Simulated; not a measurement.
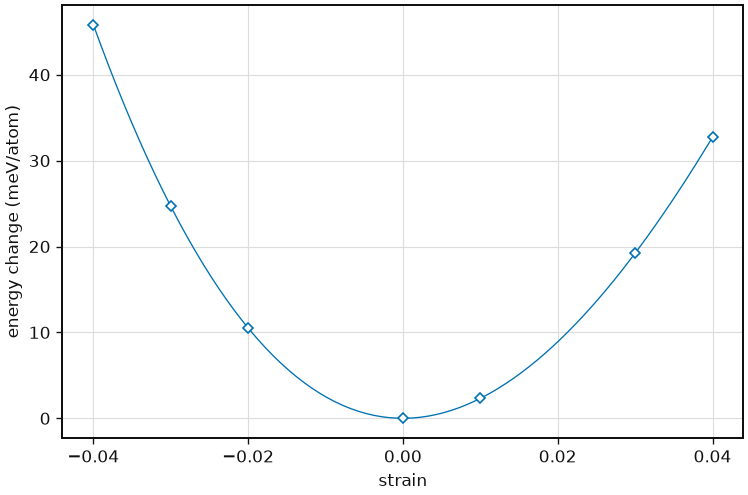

The plot gives the computed energy change against strain for WC, space group Fm-3m (No. 225).

The given structure:
```yaml
crystal:
  lattice:
    - [0.00000, 2.19001, 2.19001]
    - [2.19001, 0.00000, 2.19001]
    - [2.19001, 2.19001, 0.00000]
  atoms:
    - { symbol: W, position: [0.00000, 0.00000, 0.00000] }
    - { symbol: C, position: [0.50000, 0.50000, 0.50000] }
```

Calculation: homogeneous strain of a crystal along one Voigt pattern with engineering shear, fractional coordinates fixed, by plane-wave density functional theory with PAW datasets, free energies less that of the undisturbed cell, pressure positive in compression; scalar-relativistic. Level: PBE, no spin polarisation.

- wave cutoff: 420 eV
- k mesh: 24×24×24
- occupations: Gaussian
- smearing width: 0.15 eV
- k shift: (0, 0, 0) (mesh steps)
- start: relaxed
- strain pattern: (1, 0, 0, 0, 0, 0) (xx yy zz yz xz xy with engineering shear)

From this curve and the settings, what does the calculation give for the tensile stress summed over the strain pattern and pressure at the same points?

The tensile stress summed over the strain pattern rises from −38.0 GPa at strain −0.04 to 22.8 GPa at 0.04, and changes sign near 0.00. The pressure falls from 17.8 GPa at strain −0.04 to −12.1 GPa at 0.04, and changes sign near 0.00.

| strain | tensile stress summed over the strain pattern (GPa) | pressure (GPa) |
| --- | --- | --- |
| −0.04 | −38.0 | 17.8 |
| −0.03 | −26.7 | 12.7 |
| −0.02 | −16.7 | 8.1 |
| 0.00 | 0.0 | 0.0 |
| 0.01 | 6.9 | −3.5 |
| 0.03 | 18.3 | −9.5 |
| 0.04 | 22.8 | −12.1 |

Cost: 7 of the runs behind this (PBE single point; inputs of 2 atoms) took 9.6 to 30 s of wall time each (median 23 s), on one thread of Arm Neoverse V1. Launch command: `dft run input.yaml --threads 1 --pin off --max-ram 2560MiB --backend cpu --events-out ev --progress --plain --runs-dir out`. The hosts were shared with other jobs. The program was a development build.
